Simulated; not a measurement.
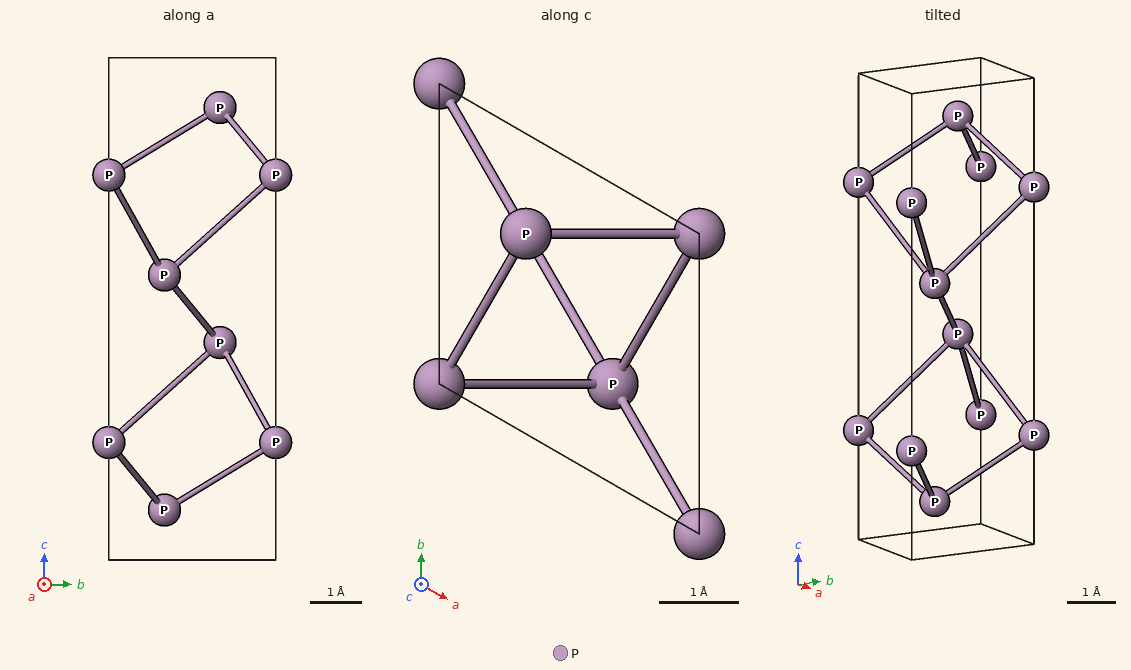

We look at a ball-and-stick model of the crystal along the a axis, along the c axis and slightly off an axis. One conventional unit cell is outlined, and atoms on its boundary appear in each equivalent place.

Q: What is the number of atoms per cell?

A: 6 (phosphorus), counting shared atoms by their share.

Q: Lattice type?

A: Rhombohedral (trigonal R) lattice; the crystal system is trigonal.

Q: Which of the 230 space groups is it?

A: R-3m (No. 166), with P on 6c.

Q: Structure type?

A: Α-arsenic (A7) type.

It derives from a measured structure from the Crystallography Open Database, with elements exchanged, so it need not be a known form of the compound. The cell was then strained or its atoms displaced on purpose. It went into a calculation with the program.

At this level of theory the cell isn't at rest (stretched, at -16 GPa and force components up to 1.6 eV/Å), so its distances can differ from those at equilibrium, the more so the softer the solid.

The PBE single point behind this (2 atoms in its input) took 34 s on one thread (processor not recorded). The command was `dft run input.yaml --threads 1 --pin off --max-ram 1331MiB --backend cpu --events-out ev --progress --plain --runs-dir out`. The program was a development build.
